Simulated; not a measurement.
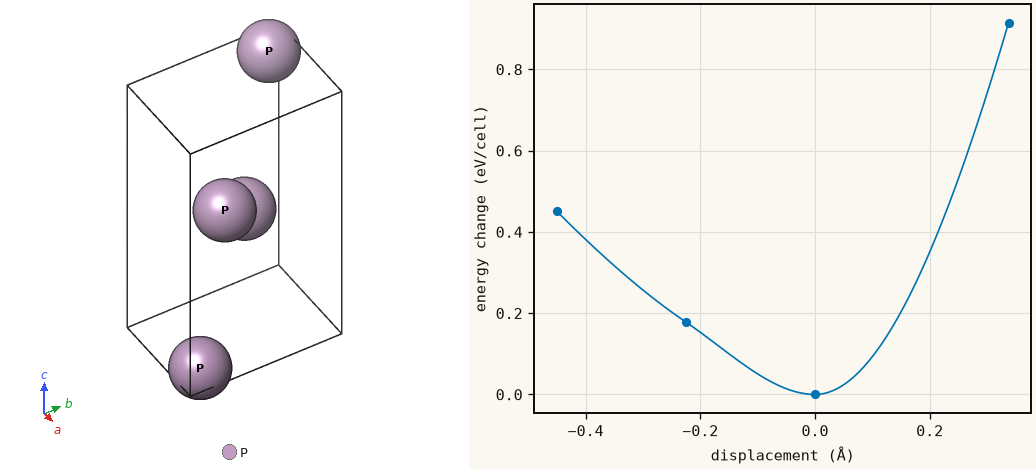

Plotted: energy change against displacement for P, space group Cmce (No. 64). The cell is drawn beside the plot.

The given structure:
```yaml
crystal:
  lattice:
    - [1.67457, -4.94778, 0.00000]
    - [1.67457, 4.94778, 0.00000]
    - [0.00000, 0.00000, 3.82981]
  atoms:
    - { symbol: P, position: [0.11117, 0.88883, 0.94306] }
    - { symbol: P, position: [0.61117, 0.38883, 0.55694] }
    - { symbol: P, position: [0.88883, 0.11117, 0.05694] }
    - { symbol: P, position: [0.38883, 0.61117, 0.44306] }
```

Method: one atom of a crystal moved along a line, all else fixed, by plane-wave density functional theory with PAW datasets, free energies less that of the undisturbed cell, pressure positive in compression; scalar-relativistic. Level: PBEsol with D3(BJ), no spin polarisation.

wave cutoff 420 eV; k mesh 16×16×12; occupations Gaussian; smearing width 0.15 eV; k shift (0, 0, 0) (mesh steps); start relaxed; moved atom 1; direction (−0.7496, 0, −0.6619) (Cartesian unit vector).

From this curve and the settings, what does the calculation give for the force along the direction (sum over moved atoms) and pressure at the same points?

The force along the direction (sum over moved atoms) goes from 1.06 eV/Å at displacement −0.4500 Å to −6.64 eV/Å at 0.3375 Å, not monotonically, with a high of 1.26 eV/Å at −0.2250 Å, and changes sign near 0.00 Å. The pressure rises from −1.514 GPa at displacement −0.4500 Å to 7.804 GPa at 0.3375 Å, and changes sign near 0.00 Å.

| displacement (Å) | force along the direction (sum over moved atoms) (eV/Å) | pressure (GPa) |
| --- | --- | --- |
| −0.4500 | 1.06 | −1.514 |
| −0.2250 | 1.26 | −1.357 |
| 0.0000 | 0.00 | 0.000 |
| 0.3375 | −6.64 | 7.804 |

Timing: 4 of the runs behind this (PBEsol+D3(BJ) single point; inputs of 4 atoms) needed 29 s to 2.1 min of wall time each, on one thread of Intel Xeon Platinum 8488C (Sapphire Rapids). Launch command: `dft run input.yaml --threads 1 --pin off --max-ram 2560MiB --backend cpu --events-out ev --progress --plain --runs-dir out`. The hosts were shared, and the program was a development build.
